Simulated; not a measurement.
ZnO2 (12 atoms in the cell), run with an electronic-structure code.

```
crystal:
  lattice:
    - [4.9487460305, 0.0, 0.0]
    - [0.0, 4.9487460305, 0.0]
    - [0.0, 0.0, 4.9487460305]
  atoms:
    - { symbol: Zn, position: [0.5, 0.5, 0.0] }
    - { symbol: Zn, position: [0.5, 0.0, 0.5] }
    - { symbol: Zn, position: [0.0, 0.5, 0.5] }
    - { symbol: Zn, position: [0.0, 0.0, 0.0] }
    - { symbol: O, position: [0.0871514321, 0.9128485679, 0.4128485679] }
    - { symbol: O, position: [0.9128485679, 0.4128485679, 0.0871514321] }
    - { symbol: O, position: [0.4128485679, 0.0871514321, 0.9128485679] }
    - { symbol: O, position: [0.5871514321, 0.5871514321, 0.5871514321] }
    - { symbol: O, position: [0.9128485679, 0.0871514321, 0.5871514321] }
    - { symbol: O, position: [0.0871514321, 0.5871514321, 0.9128485679] }
    - { symbol: O, position: [0.5871514321, 0.9128485679, 0.0871514321] }
    - { symbol: O, position: [0.4128485679, 0.4128485679, 0.4128485679] }
basis:
  ecutwfc: 420
  ecutrho_ratio: 2
kpoints:
  mp_grid: { grid: [6, 6, 6] }
hamiltonian:
  xc: pbe
scf:
  occupations: { method: gaussian, width: 0.02 }
  max_iter: 50
output:
  forces: true
  eigenvalues: true
  stress: true
```

Launched with:
```bash
dft run input.yaml --threads 2 --pin off --max-ram 5120MiB --backend cpu --events-out ev --progress --plain --runs-dir out
```

What does the convergence history look like?

Answer. The run converged; it took 6 iterations. The residual falls at every step. The input holds an odd setting (a density cutoff under four times that of the waves). The SCF closed; whether the result suffers isn't judged here.

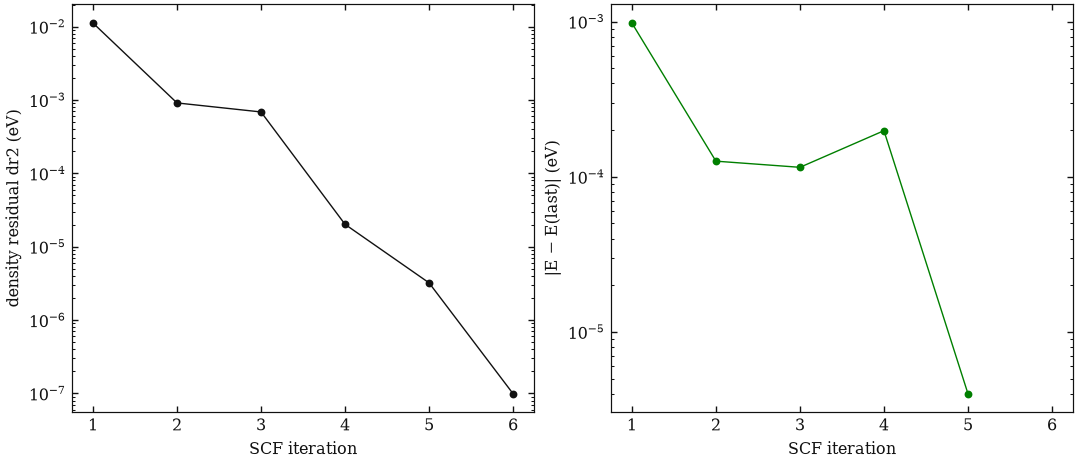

SCF iterations of a calculation: density residual dr2, distance of the Harris–Foulkes energy from its last value. The starting density is a sum of atomic densities corrected by a trained network.

The run behind this (12 atoms in its input) took 9.7 s of wall time on 2 threads of Intel Xeon Platinum 8259CL (Skylake/Cascade Lake), with a peak memory of 0.55 GiB. The host was shared, and the program was a development build.
